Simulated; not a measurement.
# VInO4: geometry relaxation (part 1 of 2)

VInO4 (Cmcm, 12 atoms in the cell), computed with DFT PBE, scalar-relativistic, plane waves, PAW, no spin polarisation.

The structure derives from an entry of the Crystallography Open Database. It belongs to a series of runs on one base structure; here: structure reported for this formula (Cmcm, No. 63).

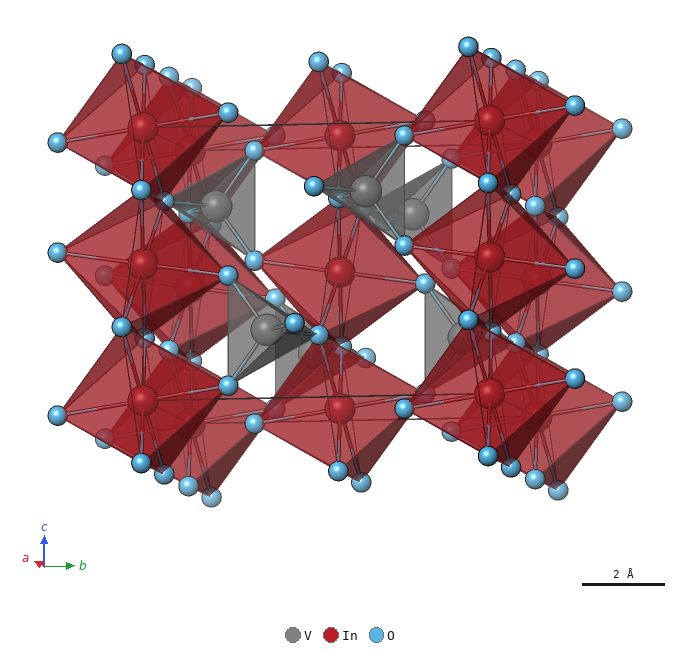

Fig. 1: The structure as given in the input (polyhedral view of the cell 2 times as large as that of the calculation, set on its symmetry axes, seen at an oblique angle; polyhedra are completed across the faces of the cell). An atom can appear more than once, as a periodic image.

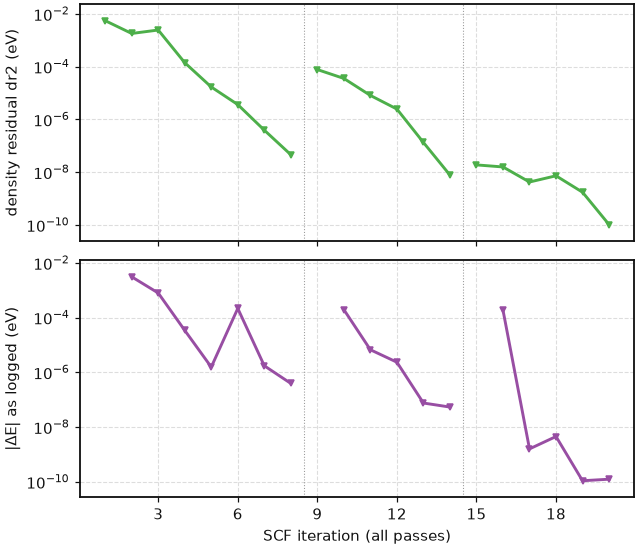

Fig. 2: Convergence of the self-consistent field: density residual dr2 and size of the energy change against the SCF iteration. The dotted lines part the SCF passes of the relaxation: geometry steps, rejected trials and re-solves on a re-selected basis. The passes take 8, 6 and 6 iterations.

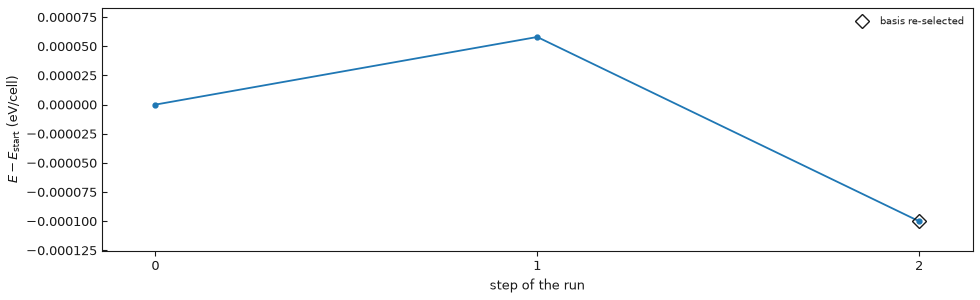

Fig. 3: Progress of the relaxation, step by step (the first geometry is step 0 here and step 1 in the log). Over 1 geometry step the energy rises by 0.1 meV per cell of the calculation. Largest force component: 0.021 eV/Å at the start, 0.0029 eV/Å at the end. Pressure: 0.01 GPa at the start and 0.00 GPa at the end. No atom moves by more than 0.005 Å relative to the cell. The space group stays Cmcm (No. 63). A last SCF at the same geometry on a re-selected plane-wave basis shifts the energy by −0.2 meV per cell of the calculation.

These pictures come from the run below.

## Input
```yaml
crystal:
  lattice:
    - [2.8962197351, -4.3470075803, 0.0]
    - [2.8962197351, 4.3470075803, 0.0]
    - [0.0, 0.0, 6.7427411336]
  atoms:
    - { symbol: V, position: [0.6428373254, 0.3571626746, 0.25] }
    - { symbol: V, position: [0.3571626746, 0.6428373254, 0.75] }
    - { symbol: In, position: [0.0, 0.0, 0.0] }
    - { symbol: In, position: [0.0, 0.0, 0.5] }
    - { symbol: O, position: [0.7850199791, 0.7285274764, 0.25] }
    - { symbol: O, position: [0.2149800209, 0.2714725236, 0.75] }
    - { symbol: O, position: [0.7285274764, 0.7850199791, 0.75] }
    - { symbol: O, position: [0.2714725236, 0.2149800209, 0.25] }
    - { symbol: O, position: [0.2457781519, 0.7542218481, 0.9515455324] }
    - { symbol: O, position: [0.7542218481, 0.2457781519, 0.4515455324] }
    - { symbol: O, position: [0.7542218481, 0.2457781519, 0.0484544676] }
    - { symbol: O, position: [0.2457781519, 0.7542218481, 0.5484544676] }
basis:
  ecutwfc: 420
kpoints:
  mp_grid: { grid: [6, 6, 4] }
hamiltonian:
  xc: pbe
scf:
  occupations: { method: gaussian, width: 0.02 }
output:
  forces: true
  stress: true
  eigenvalues: true
relax:
  adjacent_minimum: "off"
  f_tol: 0.01
  max_steps: 80
  cell: { stress_tol: 0.05 }
```

Run as:
```bash
dft run input.yaml --threads 1 --pin off --max-ram 2560MiB --backend cpu --events-out ev --progress --plain --runs-dir out
```

## Log
```
Engine: dft, aarch64-unknown-linux-gnu
Pseudopotentials: kind: paw
Pseudopotential: V, paw, valence charge 13, recommended cutoff 420 eV (normal), V.paw
Pseudopotential: In, paw, valence charge 13, recommended cutoff 420 eV (normal), In.paw
Pseudopotential: O, paw, valence charge 6, recommended cutoff 420 eV (normal), O.paw
Functional definition: PBE
  parameter kappa = 0.804
  parameter beta = 0.06672455060314922
  exchange = pbe_x(kappa = kappa, mu = beta*pi^2/3)
  correlation = pbe_c(beta = beta)
Crystal: 12 atoms, lattice volume = 169.781 Å³
Basis set: ecut = 420 eV, 3325 PW (Γ), exchange–correlation on 72×72×96 points (8 copies of the dense FFT grid, shifted against one another)
Bands: 62, of which v1, the nominal top of the filled ones, is band 50 counted from 1 (49 counted from 0)
Symmetry: 8 space group operations
Space group: Cmcm (ITA 63), of the structure as read, at distance tolerance 5.5e-5 Å
k-points: 39 of 144
Non-local potential: V, projectors of the file, l = 0: 3, l = 1: 2, l = 2: 3, l = 3: 1
Non-local potential: In, projectors of the file, l = 0: 2, l = 1: 2, l = 2: 2, l = 3: 2
Non-local potential: O, projectors of the file, l = 0: 2, l = 1: 2, l = 2: 1
PAW form: soft (Blöchl's): semilocal exchange-correlation on the pseudo side does not see the compensation charge
PAW one-centre angular grid: V, 590 points (default); XC on 64 Gauss nodes
PAW one-centre angular grid: In, 590 points (default); XC on 64 Gauss nodes
PAW one-centre angular grid: O, 110 points (default); XC on 64 Gauss nodes
Initial density: superposition of atomic densities (neutral atoms: chi_scale 0, normalization atom), corrected by the library's trained network
Initial wavefunctions: pseudopotential atomic-orbital guess
Functional: x = pbe(κ = 0.804, μ = 0.2195149727645171), c = pbe(β = 0.06672455060314922)
SCF iter   1: F=—  HF=-21564.906731 eV  |F-HF|=—  |Δ(HF+E_count)|=         —  Δρ=2.29e-3  dr2=5.57e-3  ethr=1.77e-3  ⟨swp⟩=6.0  Hψ=8539  notcnv=0  defer=3
preconditioner: auto → Resta (q_TF=auto, 2.498 Å⁻¹)  ε∞=5.8  [insulator: Δε(μ)=3.015 eV  Ē_g=11.951 eV  σ=0.020 eV  W_gap=1.00  n_scr=44 (ndim 8)  ℏωp=26.1 eV  f_vac=0.135  D(μ)=0.00/eV (n_scr^D=0)  ε∞_Penn≈5.8]
SCF iter   2: F=—  HF=-21564.909841 eV  |F-HF|=—  |Δ(HF+E_count)|=   3.11e-3  Δρ=1.42e-3  dr2=1.82e-3  ethr=5.57e-6  ⟨swp⟩=2.0  Hψ=4641  notcnv=0  defer=269
SCF iter   3: F=—  HF=-21564.910636 eV  |F-HF|=—  |Δ(HF+E_count)|=   7.95e-4  Δρ=1.10e-3  dr2=2.46e-3  ethr=1.82e-6  ⟨swp⟩=2.0  Hψ=4212  notcnv=0  defer=269
SCF iter   4: F=—  HF=-21564.910602 eV  |F-HF|=—  |Δ(HF+E_count)|=   3.42e-5  Δρ=2.87e-4  dr2=1.42e-4  ethr=1.82e-6  ⟨swp⟩=2.0  Hψ=3262  notcnv=0  defer=269
SCF iter   5: F=—  HF=-21564.910600 eV  |F-HF|=—  |Δ(HF+E_count)|=   1.56e-6  Δρ=1.09e-4  dr2=1.70e-5  ethr=1.42e-7  ⟨swp⟩=2.0  Hψ=3064  notcnv=0  defer=269
SCF iter   6: F=—  HF=-21564.910817 eV  |F-HF|=—  |Δ(HF+E_count)|=   2.17e-4  Δρ=4.26e-5  dr2=3.66e-6  ethr=1.70e-8  ⟨swp⟩=2.0  Hψ=3257  notcnv=0  defer=269
SCF iter   7: F=—  HF=-21564.910819 eV  |F-HF|=—  |Δ(HF+E_count)|=   1.74e-6  Δρ=1.44e-5  dr2=3.92e-7  ethr=3.66e-9  ⟨swp⟩=2.0  Hψ=3062  notcnv=0  defer=269
SCF iter   8: F=-21564.910820 eV  HF=-21564.910820 eV  |F-HF|=3.91e-8  |Δ(HF+E_count)|=   3.94e-7  Δρ=3.99e-6  dr2=4.60e-8  ethr=1.00e-10  ⟨swp⟩=8.6  Hψ=9451  notcnv=0
SCF 1 converged in 8 iterations: F = -21564.910820 eV  dr2 = 4.60e-8
  greatest PAW one-centre occupation: 1.000 electrons in one spin orbital (limit 2), on the V atom at site 1 (counted from 0), in its partial waves of l = 0
relax step   1: F+E_penalty+E_count = -21564.91081956 eV  Δ(F+E_penalty+E_count) = +0.000e0 eV  max|allowed force component| = 2.073e-2 eV/Å  Δτ_max = 0.0000 Å  P = +0.008 GPa  Ω = 169.781 Å³  (8 SCF iters, dr2 threshold 1.00e-7 eV, accepted)
Crystal: 12 atoms, lattice volume = 169.809 Å³
Initial density: handed on by an earlier stage of this run
Initial wavefunctions: those handed on with the density
iter 1 solved again at ethr=7.68e-8 eV; its pass at ethr=3.10e-3 eV (dr2=7.68e-5 eV) is discarded
SCF iter   1: F=—  HF=-21564.910575 eV  |F-HF|=—  |Δ(HF+E_count)|=         —  Δρ=2.70e-4  dr2=7.79e-5  ethr=7.68e-8  ⟨swp⟩=2.8  Hψ=9091  notcnv=0
preconditioner: auto → Resta (q_TF=auto, 2.498 Å⁻¹)  ε∞=5.8  [insulator: Δε(μ)=3.002 eV  Ē_g=11.971 eV  σ=0.020 eV  W_gap=1.00  n_scr=44 (ndim 8)  ℏωp=26.1 eV  f_vac=0.135  D(μ)=0.00/eV (n_scr^D=0)  ε∞_Penn≈5.8]
SCF iter   2: F=—  HF=-21564.910771 eV  |F-HF|=—  |Δ(HF+E_count)|=   1.96e-4  Δρ=1.73e-4  dr2=3.59e-5  ethr=7.68e-8  ⟨swp⟩=2.0  Hψ=3838  notcnv=0
SCF iter   3: F=—  HF=-21564.910765 eV  |F-HF|=—  |Δ(HF+E_count)|=   6.70e-6  Δρ=9.23e-5  dr2=8.14e-6  ethr=3.59e-8  ⟨swp⟩=2.3  Hψ=3383  notcnv=0
SCF iter   4: F=—  HF=-21564.910762 eV  |F-HF|=—  |Δ(HF+E_count)|=   2.35e-6  Δρ=4.96e-5  dr2=2.48e-6  ethr=8.14e-9  ⟨swp⟩=1.1  Hψ=2555  notcnv=0
SCF iter   5: F=—  HF=-21564.910762 eV  |F-HF|=—  |Δ(HF+E_count)|=   7.56e-8  Δρ=8.83e-6  dr2=1.34e-7  ethr=2.48e-9  ⟨swp⟩=2.1  Hψ=4190  notcnv=0
SCF iter   6: F=-21564.910762 eV  HF=-21564.910762 eV  |F-HF|=8.95e-10  |Δ(HF+E_count)|=   5.38e-8  Δρ=2.38e-6  dr2=7.79e-9  ethr=2.69e-11  ⟨swp⟩=3.0  Hψ=8680  notcnv=0
SCF 2 converged in 6 iterations: F = -21564.910762 eV  dr2 = 7.79e-9
relax step   2: F+E_penalty+E_count = -21564.91076234 eV  Δ(F+E_penalty+E_count) = +5.722e-5 eV  max|allowed force component| = 2.800e-3 eV/Å  Δτ_max = 0.0016 Å  P = -0.004 GPa  Ω = 169.809 Å³  energy of the carried Pulay correction = -1.081e-4 eV  (6 SCF iters, dr2 threshold 2.69e-8 eV, accepted)
Initial wavefunctions: pseudopotential atomic-orbital guess (no wavefunctions were taken with the density)
iter 1 solved again at ethr=1.58e-7 eV; its pass at ethr=3.10e-3 eV (dr2=1.58e-4 eV) is discarded
SCF iter   1: F=—  HF=-21564.910730 eV  |F-HF|=—  |Δ(HF+E_count)|=         —  Δρ=7.23e-6  dr2=1.89e-8  ethr=1.58e-7  ⟨swp⟩=3.0  Hψ=15214  notcnv=0
eigensolver tolerance schedule: the retry pair's looser diagonalisation over-reported the residual by 8381.75 of it (diagonalisation noise at 0.75 of the residual, at the tolerance the schedule requests for it); recorded, not acted on — ethr = c·dr2/N_el stays at c = 1.0e-1
preconditioner: auto → Resta (q_TF=auto, 2.498 Å⁻¹)  ε∞=5.8  [insulator: Δε(μ)=3.003 eV  Ē_g=11.970 eV  σ=0.020 eV  W_gap=1.00  n_scr=44 (ndim 8)  ℏωp=26.1 eV  f_vac=0.135  D(μ)=0.00/eV (n_scr^D=0)  ε∞_Penn≈5.8]
SCF iter   2: F=—  HF=-21564.910920 eV  |F-HF|=—  |Δ(HF+E_count)|=   1.89e-4  Δρ=4.75e-6  dr2=1.58e-8  ethr=1.89e-11  ⟨swp⟩=3.0  Hψ=6100  notcnv=0
SCF iter   3: F=—  HF=-21564.910920 eV  |F-HF|=—  |Δ(HF+E_count)|=   1.59e-9  Δρ=3.03e-6  dr2=4.24e-9  ethr=1.58e-11  ⟨swp⟩=1.0  Hψ=2419  notcnv=0
SCF iter   4: F=—  HF=-21564.910920 eV  |F-HF|=—  |Δ(HF+E_count)|=   4.51e-9  Δρ=2.11e-6  dr2=7.30e-9  ethr=4.24e-12  ⟨swp⟩=2.0  Hψ=3243  notcnv=0
SCF iter   5: F=—  HF=-21564.910920 eV  |F-HF|=—  |Δ(HF+E_count)|=  1.09e-10  Δρ=1.03e-6  dr2=1.74e-9  ethr=4.24e-12  ⟨swp⟩=2.3  Hψ=3568  notcnv=0
SCF iter   6: F=-21564.910920 eV  HF=-21564.910920 eV  |F-HF|=5.09e-11  |Δ(HF+E_count)|=  1.24e-10  Δρ=2.48e-7  dr2=1.03e-10  ethr=1.00e-12  ⟨swp⟩=3.0  Hψ=9432  notcnv=0
SCF 3 converged in 6 iterations: F = -21564.910920 eV  dr2 = 1.03e-10
```

The PBE cell relaxation behind this (12 atoms in its input) took 72 s of wall time on one thread of Arm Neoverse V2, with a peak memory of 0.62 GiB. The host was shared, so the time is rough. The program was a development build.
